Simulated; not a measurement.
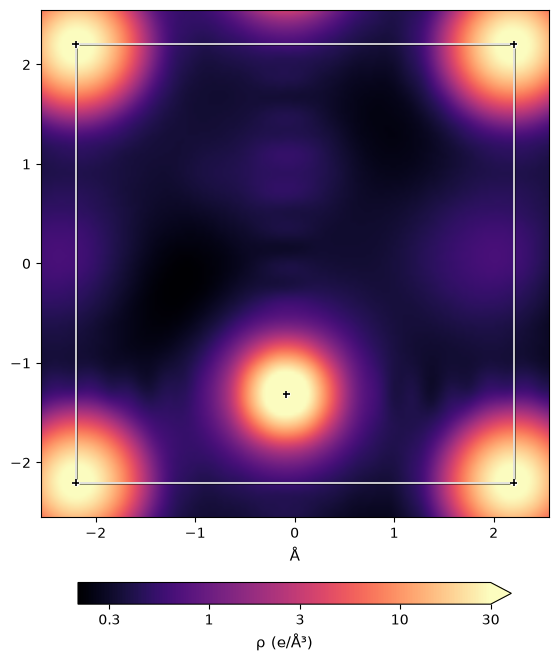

The valence pseudo-density on a plane through atoms (crosses mark nuclei in the plane).

Computed with an electronic-structure code, DFT PBEsol, scalar-relativistic, plane waves, PAW.

Candidates:
A. FeGe, a = 4.40 Å, b = 4.40 Å, c = 4.40 Å, α = 90.00°, β = 90.00°, γ = 90.00°. Space group P2₁3; changed on purpose from its base cell (volume × 0.88, shape and atoms relaxed); computed pressure about 30 GPa in this cell; the program warned that a starting moment wasn't kept; spin-polarised, but the moments vanished.
B. Ti3Al5, a = 3.87 Å, b = 3.99 Å, c = 8.03 Å, α = 90.00°, β = 90.00°, γ = 90.00°. Space group Pmmm; a cell that goes back to a database of computed crystals (as listed there, or changed since), not necessarily the ambient phase; computed without spin polarisation.
C. Au, a = 2.94 Å, b = 5.32 Å, c = 4.70 Å, α = 90.00°, β = 90.00°, γ = 90.00°. Space group Cmcm; a structure from a database of computed crystals, not necessarily the ambient phase; changed on purpose from its base cell (strain +0.040 along x and y, -0.040 along z, atoms carried along); computed pressure about −10 GPa in this cell.

> Which system is this?

Candidate A: FeGe on the (010) plane of the conventional cell, which holds Fe and Ge. Fe–Ge (2.30 Å): ρ is about 0.53 e/Å³ halfway. Fe–Ge (2.46 Å): ρ at the midpoint is about 0.41 e/Å³.

Cost: 3 timed runs behind this (inputs of 2 to 8 atoms) took 14 s to 2.8 min of wall time each, on 1 to 2 threads of AMD EPYC 7R43 (Zen 3) or Intel Xeon 6975P-C (Granite Rapids). Among them: PBEsol single point (2 atoms), 14 s on one thread; PBEsol relaxation (8 atoms), 2.8 min on 2 threads. Each time covers all that its run computed. The hosts were shared, so the times are rough. The program was a development build.
